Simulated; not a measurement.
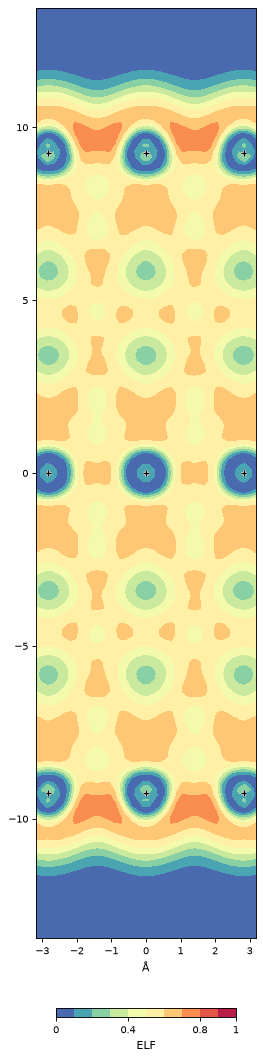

The ELF on a plane through atoms (crosses mark nuclei in the plane).

The calculation used DFT r2SCAN, scalar-relativistic, plane waves, PAW.

Candidates:
A. Te2Mo (slab), a = 3.44 Å, b = 3.44 Å, c = 32.00 Å, α = 90.00°, β = 90.00°, γ = 120.00°. Computed without spin polarisation.
B. Al (slab), a = 2.82 Å, b = 2.82 Å, c = 33.52 Å, α = 90.00°, β = 90.00°, γ = 120.00°. Computed without spin polarisation.

> Which system is this?

Candidate B: Al on the (100) plane of the calculation cell, a cut from vacuum to vacuum, which holds Al. Al–Al (2.82 Å): the ELF peaks at about 0.70 between the atoms.

Cost: of two timed runs behind this (r2SCAN single point), the shorter needed 55 s of wall time and the longer 1.7 min, on one thread of Intel Xeon at 2.5 GHz (Skylake/Cascade Lake). Shared hosts; development build.
